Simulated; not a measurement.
```
Sr Ru O
1.0
     3.88018    0.00000    0.00000
     0.00000    3.88018    0.00000
     0.00000    0.00000   12.88040
Sr Ru O
4 2 8
Direct
  0.00000 0.00000 0.35236
  0.50000 0.50000 0.85236
  0.50000 0.50000 0.14764
  0.00000 0.00000 0.64764
  0.00000 0.00000 0.00000
  0.50000 0.50000 0.50000
  0.00000 0.50000 0.00000
  0.50000 0.00000 0.50000
  0.50000 0.00000 0.00000
  0.00000 0.50000 0.50000
  0.00000 0.00000 0.16253
  0.50000 0.50000 0.66253
  0.50000 0.50000 0.33747
  0.00000 0.00000 0.83747
```

Space group I4/mmm; spin-polarised.

Computed with DFT PBE, scalar-relativistic, plane waves, PAW.

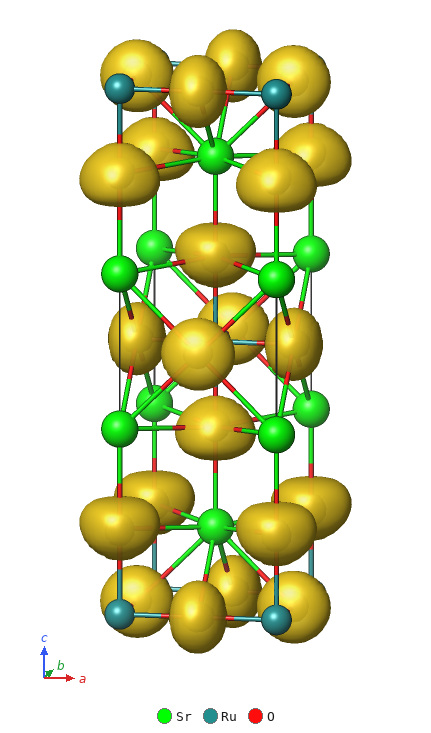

Sr2RuO4. Isosurface of the electron localisation function at 0.7 (yellow), seen slightly off an axis. Core shells and regions of very low density are left out. Sticks mark near contacts.

Core electrons are frozen (PAW), and the valence fields are smoothed inside the atomic spheres.

Where are the electrons localised?

Answer. At this value the surface marks out eight regions wrapped around O (the valence shell of each), counted in one cell of 14 atoms. Any copies at cell faces, edges or corners count once. Profiles from the grid: Ru–O (1.94 Å): the ELF peaks at about 0.80 in the valence shell of O, 0.6 Å from its nucleus, and is about 0.15 at the midpoint; no shared electron pair shows on this line. Sr–O (2.45 Å): the ELF peaks at about 0.80 in the valence shell of O, 0.6 Å from its nucleus, and drops to about 0.10 between the two atoms (no shared electron pair shows on this line).

Does the calculation make it a metal, or give it a gap?

Answer. It has no gap at the Fermi level in this calculation; for some compounds with open d or f shells that is a failure of the functional, or of the magnetic order tried, and not a property.

Run time: a run of the PBE cell relaxation behind this (7 atoms in its input) took 18 min on 2 threads of Arm Neoverse V1, with a peak memory of 1.3 GiB. Launch command: `dft run input.yaml --threads 2 --pin off --max-ram 5120MiB --backend cpu --events-out ev --progress --plain --runs-dir out`. The host was shared, and the program was a development build.
